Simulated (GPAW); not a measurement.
System: Ge, space group I4_1/amd, 2 atoms in the primitive cell.

```
Ge
1.0
    -2.57449    2.57449    1.39741
     2.57449   -2.57449    1.39741
     2.57449    2.57449   -1.39741
Ge
2
Direct
  0.50000 0.50000 0.00000
  0.25000 0.75000 0.50000
```

Level of theory: PBEsol, PAW data sets generated in the run's folder for this functional, spin-orbit coupling, no magnetisation, 11×11×11 k mesh, 600 eV cutoff, Fermi-Dirac smearing of 0.05 eV; code GPAW 26.7.0.

What does the calculation give for the electronic structure? The path is Γ–X–M–Γ–Z–P–N–Z1–M|X–P.

A metal: 8 spinor bands cross the Fermi level along this path (the two partners of a degenerate pair count as two). Bands cross the Fermi level on Γ–X, X–M, M–Γ, Γ–Z, Z–P, P–N, Z1–M and X–P, and not on N–Z1. At Γ the nearest levels lie 2.27 eV below and 3.20 eV above the Fermi level.

Spin-orbit coupling was added after a scalar SCF, so levels and gaps hold it while energy, forces, pressure and moments don't. This program's spin-orbit splittings come out too wide for heavy elements. This isn't the form of Ge at room conditions, which is diamond. Bands are joined in order of energy, so crossings between the computed points show as kinks or gaps. In reduced coordinates of the cell that was run, X is (0, 0, 0.5), M is (−0.5, 0.5, 0.5), Z is (0.324, 0.324, −0.324), P is (0.25, 0.25, 0.25), N is (0, 0.5, 0) and Z1 is (−0.324, 0.676, 0.324).

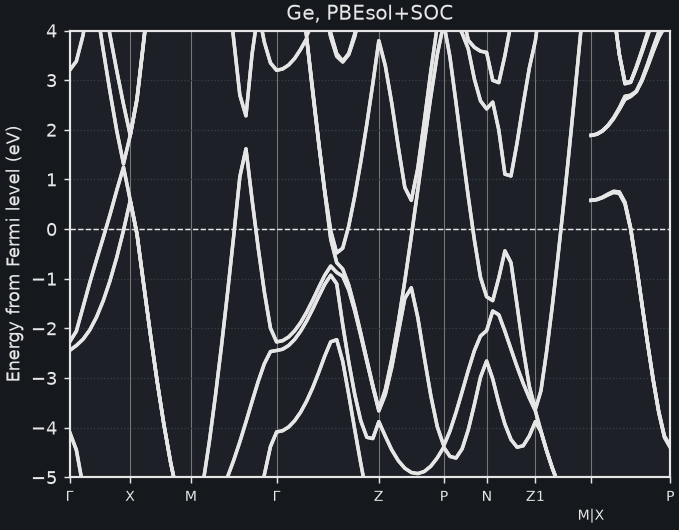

Band structure. Energies are counted from the Fermi level.

Time and hardware: the PBEsol band structure behind this (2 atoms in its input) took 45 s of wall time on one thread of Arm Neoverse V2. The host was shared with other jobs, which can slow a run.
